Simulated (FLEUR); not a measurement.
# Energy of TaRu along an even scaling of the cell

System: TaRu (Pm-3m, 2 atoms in the cell).
Method: Kohn-Sham DFT of a periodic cell, PBE, all-electron, no spin polarisation (FLEUR MaX-R8.1 (later development tree)).

The 7 runs differ only in the geometry, by an even scaling of the cell at fixed fractional positions. The structure derives from an entry of the Crystallography Open Database.

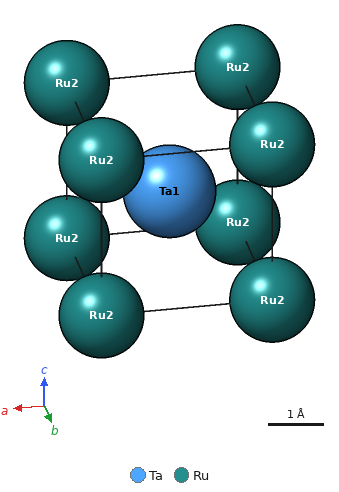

Figure 1. The structure of run 4 (spheres-only view of the cell of the calculation, seen at an oblique angle; atoms are numbered from 1 in the order of the input).

## Input of run 4
```
<?xml version="1.0" encoding="UTF-8" standalone="no"?>
<fleurInput fleurInputVersion="0.39">
   <comment>
      TaRu                                                                                                
   </comment>
   <calculationSetup>
      <cutoffs Kmax="4.28" Gmax="13.3" GmaxXC="13.3" numbands="0"/>
      <scfLoop itmax="60" minDistance="0.00001" maxIterBroyd="15" imix="Anderson" alpha="0.05" precondParam="0.0" spinf="2.0" sdNocoIR="T"/>
      <coreElectrons ctail="T" frcor="F" kcrel="0" coretail_lmax="0"/>
      <xcFunctional name="pbe" relativisticCorrections="F"/>
      <magnetism jspins="1"/>
      <soc l_soc="F" theta="0.0" phi="0.0" spav="F"/>
      <expertModes spex="0" secvar="F"/>
      <geometryOptimization l_f="T" forcealpha="1.0" forcemix="BFGS" epsdisp="0.0005" epsforce="0.0002"/>
      <ldaU l_linMix="F" mixParam="0.05" spinf="1.0"/>
   </calculationSetup>
   <cell>
      <bzIntegration valenceElectrons="43.0" mode="hist" fermiSmearingEnergy="0.00183747">
         <kPointListSelection listName="default-1"/>
         <!-- k-points included here -->
         <xi:include xmlns:xi="http://www.w3.org/2001/XInclude" href="kpts.xml"> </xi:include>
      </bzIntegration>
      <!-- symmetry operations included here -->
      <xi:include xmlns:xi="http://www.w3.org/2001/XInclude" href="sym.xml"> </xi:include>
      <bulkLattice scale="1.0">
         <bravaisMatrix>
            <row-1>    6.0225571591001996     0.0000000000000000     0.0000000000000000</row-1>
            <row-2>    0.0000000000000000     6.0225571591001996     0.0000000000000000</row-2>
            <row-3>    0.0000000000000000     0.0000000000000000     6.0225571591001996</row-3>
         </bravaisMatrix>
      </bulkLattice>
   </cell>
   <atomSpecies>
      <species name="Tantalum (Ta)" element="Ta" atomicNumber="73">
         <mtSphere radius="2.4" gridPoints="817" logIncrement="0.016"/>
         <atomicCutoffs lmax="10" lnonsphr="8"/>
         <electronConfig flipSpins="F">
            <coreConfig>(1s1/2) (2s1/2) (2p1/2) (2p3/2) (3s1/2) (3p1/2) (3p3/2) (4s1/2) (3d3/2) (3d5/2) (4p1/2) (4p3/2) (4d3/2) (4d5/2)</coreConfig>
            <valenceConfig>(5s1/2) (5p1/2) (5p3/2) (6s1/2) (4f5/2) (4f7/2) (5d3/2) (5d5/2)</valenceConfig>
            <stateOccupation state="(5d3/2)" spinUp="0.600000" spinDown="0.600000"/>
            <stateOccupation state="(5d5/2)" spinUp="0.900000" spinDown="0.900000"/>
         </electronConfig>
         <energyParameters s="6" p="6" d="5" f="4"/>
         <lo type="SCLO" l="0" n="5" eDeriv="0"/>
         <lo type="SCLO" l="1" n="5" eDeriv="0"/>
         <lo type="SCLO" l="2" n="5" eDeriv="2"/>
         <lo type="SCLO" l="3" n="4" eDeriv="2"/>
      </species>
      <species name="Ruthenium (Ru)" element="Ru" atomicNumber="44">
         <mtSphere radius="2.29" gridPoints="781" logIncrement="0.016"/>
         <atomicCutoffs lmax="9" lnonsphr="7"/>
         <electronConfig flipSpins="F">
            <coreConfig>(1s1/2) (2s1/2) (2p1/2) (2p3/2) (3s1/2) (3p1/2) (3p3/2) (3d3/2) (3d5/2)</coreConfig>
            <valenceConfig>(4s1/2) (4p1/2) (4p3/2) (5s1/2) (4d3/2) (4d5/2)</valenceConfig>
            <stateOccupation state="(5s1/2)" spinUp="0.500000" spinDown="0.500000"/>
            <stateOccupation state="(4d3/2)" spinUp="1.400000" spinDown="1.400000"/>
            <stateOccupation state="(4d5/2)" spinUp="2.100000" spinDown="2.100000"/>
         </electronConfig>
         <energyParameters s="5" p="5" d="4" f="4"/>
         <lo type="SCLO" l="0" n="4" eDeriv="0"/>
         <lo type="SCLO" l="1" n="4" eDeriv="0"/>
         <lo type="SCLO" l="1" n="4" eDeriv="1"/>
         <lo type="SCLO" l="2" n="4" eDeriv="2"/>
         <lo type="SCLO" l="3" n="4" eDeriv="2"/>
      </species>
   </atomSpecies>
   <atomGroups>
      <atomGroup species="Tantalum (Ta)">
         <relPos label="                   1">1.000/2.000 1.000/2.000 1.000/2.000</relPos>
         <force calculate="T" relaxXYZ="TTT"/>
      </atomGroup>
      <atomGroup species="Ruthenium (Ru)">
         <relPos label="                   2">.0000000000 .0000000000 .0000000000</relPos>
         <force calculate="T" relaxXYZ="TTT"/>
      </atomGroup>
   </atomGroups>
   <output dos="F" band="F" slice="F">
      <checks vchk="F" cdinf="F"/>
      <bandDOS minEnergy="-.5*Htr" maxEnergy="0.5*Htr" sigma="0.015" storeEVData="T"/>
      <vacuumDOS vacdos="F" integ="F" star="F" nstars="0" locx1="0.0" locy1="0.0" locx2="0.0" locy2="0.0" nstm="0" tworkf="0.0"/>
      <unfoldingBand unfoldBand="F" supercellX="1" supercellY="1" supercellZ="1"/>
      <plotting iplot="0" polar="F">
         <plot TwoD="T" vec1="  1.0  0.0  0.0" vec2="  0.0  1.0  0.0" vec3="  0.0  0.0  1.0" zero="  0.0  0.0  0.0" file="plot"/>
      </plotting>
      <chargeDensitySlicing numkpt="0" minEigenval="0.0" maxEigenval="0.0" nnne="0" pallst="F"/>
      <specialOutput eonly="F"/>
      <moessbauerParams electricFieldGradient="T" isomerShift="T" coreHyperfine="T" valenceHyperfine="T"/>
      <magneticCircularDichroism mcd="F" energyLo="-10.0" energyUp="0.0"/>
   </output>
  <!-- We include the file relax.xml here to enable relaxations (see documentation) -->
  <xi:include xmlns:xi="http://www.w3.org/2001/XInclude" href="relax.xml"> <xi:fallback/> </xi:include>
</fleurInput>
```

Command:
```bash
inpgen -f crystal.txt -profile fastHighL; fleur_MPI
```

Lattice vectors (Å) and fractional positions of run 4:
```
   3.187000    0.000000    0.000000
   0.000000    3.187000    0.000000
   0.000000    0.000000    3.187000
Ta  0.500000  0.500000  0.500000
Ru  0.000000  0.000000  0.000000
```

Run 3 has the same physical settings and fractional positions; its lattice vectors (Å) are:
```
   3.165610    0.000000    0.000000
   0.000000    3.165610    0.000000
   0.000000    0.000000    3.165610
```

## Results, with one run withheld

```tsv
run	volume per atom (Å³)	free energy per atom, from the lowest run given (meV)
1	15.214	32.87
2	15.538	10.36
3	15.861	?
4	16.185	0.00
5	16.509	10.01
6	16.833	28.68
7	17.156	55.01
```

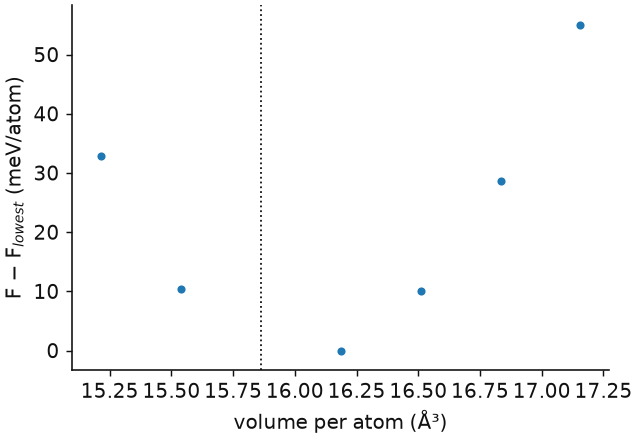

Figure 2. Free energy per atom of the runs given; the dotted line marks run 3.

What should run 3 give?

A cubic polynomial in V^(−2/3) (the Birch–Murnaghan form), fitted to the 6 runs given, misses them by at most 0.05 meV per atom. With x = V^(−2/3) − 0.15610 Å⁻², it reads F = 0.5671 − 2950.3 x + 1.1331e+06 x² + 1.2036e+06 x³ (meV per atom). At run 3 it gives −0.19 meV per atom, and the run itself gives −0.13. The fit has its minimum at 16.014 Å³ per atom, where V d²F/dV² gives 251 GPa: the bulk modulus at this level, since symmetry fixes the shape and the positions.

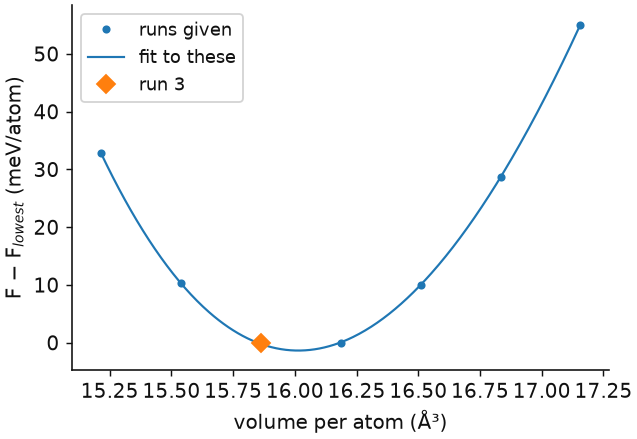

Figure 3. The fit and the withheld run.

## Output (run 3)
```
Welcome to FLEUR        (www.flapw.de)
      MaX-Release 8.1          (www.max-centre.eu)

 ========== k-point set info ==========
 Selected k-point list: default-1
 k-point list type: mesh
 8 x 8 x 8
 Number of k points: 35

 ------------Calculation Setup---------------------------
 Number of MPI-tasks      :            1
 Number of PE/node        :            1
 Number of OMP-threads    :            1
 Most efficient MPI parallelization for:
           1           5           7          35
 Additional eigenvalue parallelization possible
 Number of basis functions:          370
 Approximate size of matrices (H+S) per k-point:         0.002 GB
 --------------------------------------------------------

 Iteration:     1   Distance:      20.19811800 me/bohr^3

 Iteration:     2   Distance:      15.57985878 me/bohr^3

 Iteration:     3   Distance:       9.21179598 me/bohr^3

 Iteration:     4   Distance:       5.23987709 me/bohr^3

 Iteration:     5   Distance:       4.34049999 me/bohr^3

 Iteration:     6   Distance:       1.57223479 me/bohr^3

 Iteration:     7   Distance:       2.70228008 me/bohr^3

 Iteration:     8   Distance:       0.28377406 me/bohr^3

 Iteration:     9   Distance:       0.18762089 me/bohr^3

 Iteration:    10   Distance:       0.04438489 me/bohr^3

 Iteration:    11   Distance:       0.01412305 me/bohr^3

 Iteration:    12   Distance:       0.00690331 me/bohr^3

 Iteration:    13   Distance:       0.00185277 me/bohr^3

 Iteration:    14   Distance:       0.00052672 me/bohr^3

 Iteration:    15   Distance:       0.00003371 me/bohr^3

 Iteration:    16   Distance:       0.00002980 me/bohr^3

 Iteration:    17   Distance:       0.00001608 me/bohr^3

 Iteration:    18   Distance:       0.00000801 me/bohr^3

 ********************************************************************
 Run finished successfully
 Stop message:
   all done
 ********************************************************************
```

Notes: Spin–orbit coupling is left out, which matters for Ta.

Wall times with 2 atoms in the input: PBE equation of state (6 runs), 27 to 31 s each; PBE single point, 53 s. They ran on one thread of Intel Xeon Platinum 8488C (Sapphire Rapids). The times give a sense of scale, and aren't a controlled comparison. The hosts were shared, so the times are rough.
